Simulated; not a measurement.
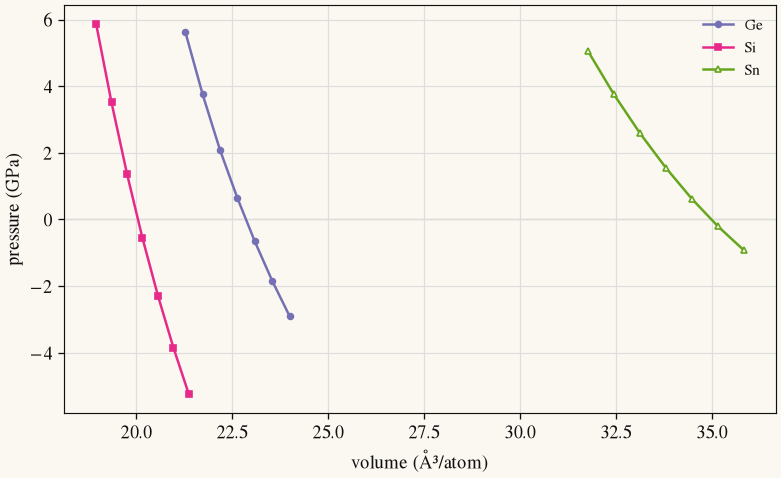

The figure shows the pressure against volume, with one curve for each element, for Ge, Si and Sn (all in space group Fd-3m (No. 227)).

Method: all-electron LAPW DFT, no spin polarisation; energies at scaled volumes of the given cell, shape and fractions fixed, counted from the fit's minimum, third-order Birch-Murnaghan fit. Level: PBEsol.

occupations Fermi–Dirac; smearing width 0.05 eV; potentials all electron LAPW, scalar relativistic.

Settings that differ: Ge: k mesh 8×8×8; Si: k mesh 8×8×8; Sn: k mesh 7×7×7.

Tabulate the plotted points.

Ge:
```json
{"volume (Å³/atom)": "21.28", "pressure (GPa)": "5.63"}
{"volume (Å³/atom)": "21.73", "pressure (GPa)": "3.75"}
{"volume (Å³/atom)": "22.19", "pressure (GPa)": "2.08"}
{"volume (Å³/atom)": "22.64", "pressure (GPa)": "0.64"}
{"volume (Å³/atom)": "23.09", "pressure (GPa)": "-0.66"}
{"volume (Å³/atom)": "23.54", "pressure (GPa)": "-1.84"}
{"volume (Å³/atom)": "24.00", "pressure (GPa)": "-2.90"}
```

Si:
```json
{"volume (Å³/atom)": "18.95", "pressure (GPa)": "5.88"}
{"volume (Å³/atom)": "19.36", "pressure (GPa)": "3.51"}
{"volume (Å³/atom)": "19.76", "pressure (GPa)": "1.37"}
{"volume (Å³/atom)": "20.16", "pressure (GPa)": "-0.56"}
{"volume (Å³/atom)": "20.57", "pressure (GPa)": "-2.29"}
{"volume (Å³/atom)": "20.97", "pressure (GPa)": "-3.85"}
{"volume (Å³/atom)": "21.37", "pressure (GPa)": "-5.25"}
```

Sn:
```json
{"volume (Å³/atom)": "31.77", "pressure (GPa)": "5.05"}
{"volume (Å³/atom)": "32.45", "pressure (GPa)": "3.75"}
{"volume (Å³/atom)": "33.13", "pressure (GPa)": "2.59"}
{"volume (Å³/atom)": "33.80", "pressure (GPa)": "1.55"}
{"volume (Å³/atom)": "34.48", "pressure (GPa)": "0.62"}
{"volume (Å³/atom)": "35.16", "pressure (GPa)": "-0.20"}
{"volume (Å³/atom)": "35.83", "pressure (GPa)": "-0.92"}
```

Cost: 3 timed runs behind this (PBEsol equation of state; inputs of 2 atoms) took 56 to 78 s of wall time each, on one thread of various Arm Neoverse and Intel Xeon processors. The hosts were shared, and the program was a development build.
